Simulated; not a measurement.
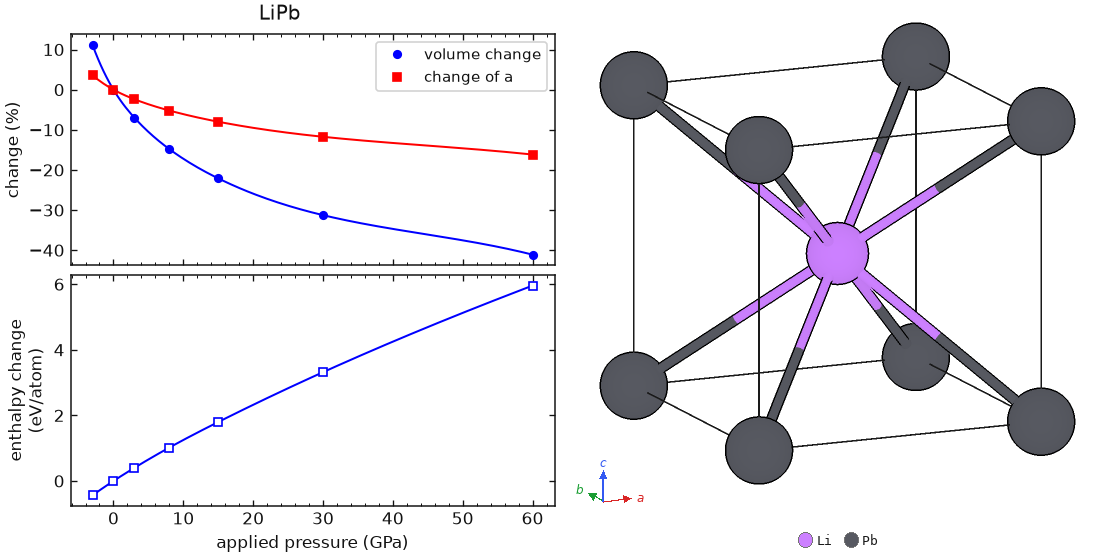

How it was computed, with an electronic-structure code: volume, enthalpy and cell of a crystal along a series of hydrostatic pressures at zero temperature, keeping its symmetry; changes are against the given cell; the k mesh follows the cell and the gap; plane waves with PAW datasets, Γ-centred k mesh; energies extrapolated to zero smearing. Level: r2SCAN, no spin polarisation.

| setting | value |
| --- | --- |
| wave cutoff | 500 eV |
| occupations | Gaussian |
| k mesh at zero pressure | 12×12×12 |
| smearing width at zero pressure | 0.1 eV |

The given structure:
```cif
data_structure
_symmetry_space_group_name_H-M 'P 1'
_symmetry_Int_Tables_number 1
_cell_length_a 3.5450
_cell_length_b 3.5450
_cell_length_c 3.5450
_cell_angle_alpha 90.000
_cell_angle_beta 90.000
_cell_angle_gamma 90.000
_cell_volume 44.55
loop_
_atom_site_label
_atom_site_type_symbol
_atom_site_fract_x
_atom_site_fract_y
_atom_site_fract_z
_atom_site_occupancy
Li1 Li 0.50000 0.50000 0.50000 1
Pb1 Pb 0.00000 0.00000 0.00000 1
```

**Figure.** Volume change, change of a and enthalpy change against applied pressure for LiPb, space group Pm-3m (No. 221). The conventional cell is drawn beside the plot.

The change of b equals the change of a; the change of c equals the change of a.

The volume change falls from 11.15 % at applied pressure −3 GPa to −41.10 % at 60 GPa. The change of a falls from 3.59 % at applied pressure −3 GPa to −16.17 % at 60 GPa. The enthalpy change rises from −0.44 eV/atom at applied pressure −3 GPa to 5.96 eV/atom at 60 GPa. The solid is metallic at every point.

Time and hardware: 7 timed runs behind this (inputs of 2 atoms) took 24 to 38 s of wall time each (median 29 s), on one thread of Arm Neoverse V2. Among them: r2SCAN cell relaxation, 29 s. Launch command: `dft run input.yaml --threads 1 --pin off --max-ram 2560MiB --backend cpu --events-out ev --progress --plain --runs-dir out`. The hosts were shared, so the times are rough. The program was a development build.
